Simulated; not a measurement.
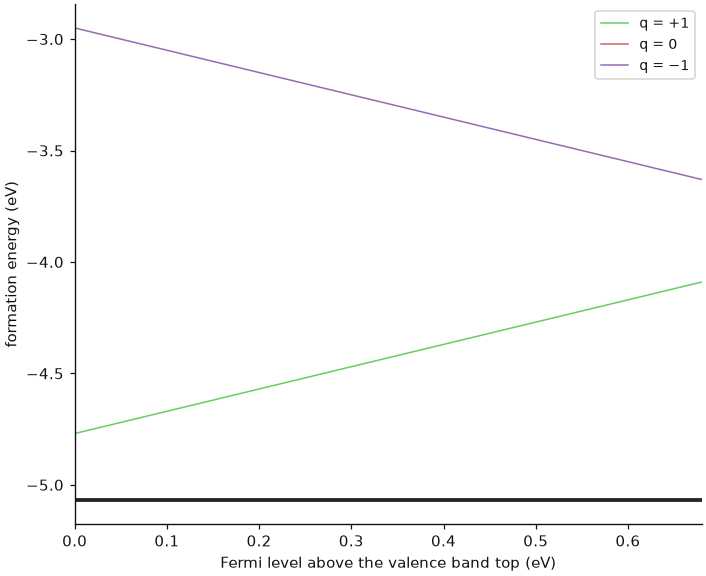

Formation energy of each charge state against the Fermi level for substitution (removed Sn, added Zr) in SnO₂. The thick line follows the lowest charge state; the axis spans the host's computed gap.

Charge 0 is the lowest at every Fermi level in the gap, so no transition level lies inside it. The lowest state is 0 at the valence band top, 0 at mid-gap and 0 at the conduction band bottom, 0.68 eV higher. With the Fermi level at mid-gap the formation energy is −5.1 eV against the elements' standard states.

How it was computed, with an electronic-structure code: charge states of a point defect in a periodic supercell, each relaxed, energies over the elements' standard states with the Fermi level at the host's valence band top, point-charge and potential alignment terms added, no band filling term, levels over that top; plane waves with PAW datasets; energies extrapolated to zero smearing. Level: PBE, allowed.

| setting | value |
| --- | --- |
| host atoms in supercell | 48 |
| wave cutoff | 420 eV |
| k mesh | 2×2×2 |
| occupations | Gaussian |
| smearing width | 0.01 eV |
| k shift | (0.5, 0.5, 0.5) (mesh steps) |
| start displacement | 0 Å |
| defect kind | substitution |
| removed element | Sn |
| added element | Zr |
| defect place | (0.5, 0.5, 0.5) (fraction of the host cell vector) |
| host gap | 0.68 eV |
| static dielectric xx yy zz | (14.03, 14.03, 10.9) |

Cell as given: a = 4.827 Å, b = 4.828 Å, c = 3.238 Å, α = 90.00°, β = 90.00°, γ = 90.00°; 6 atoms.

Keep in mind: charged cell in a neutralising background; coarse k mesh; fractional moment from partly filled bands; narrow smearing for a metal; small supercell; symmetry that the supercell leaves at the site kept.

Wall times with 48 atoms in the input: PBE single point, 14 s; PBE relaxation (3 runs), 72 s to 3.1 min each. They ran on 4 threads of Arm Neoverse V1. Launch command: `dft run input.yaml --threads 4 --pin off --max-ram 6144MiB --backend cpu --events-out ev --progress --plain --runs-dir out`. Each time covers all that its run computed. The machines were shared, and the program was a development build.
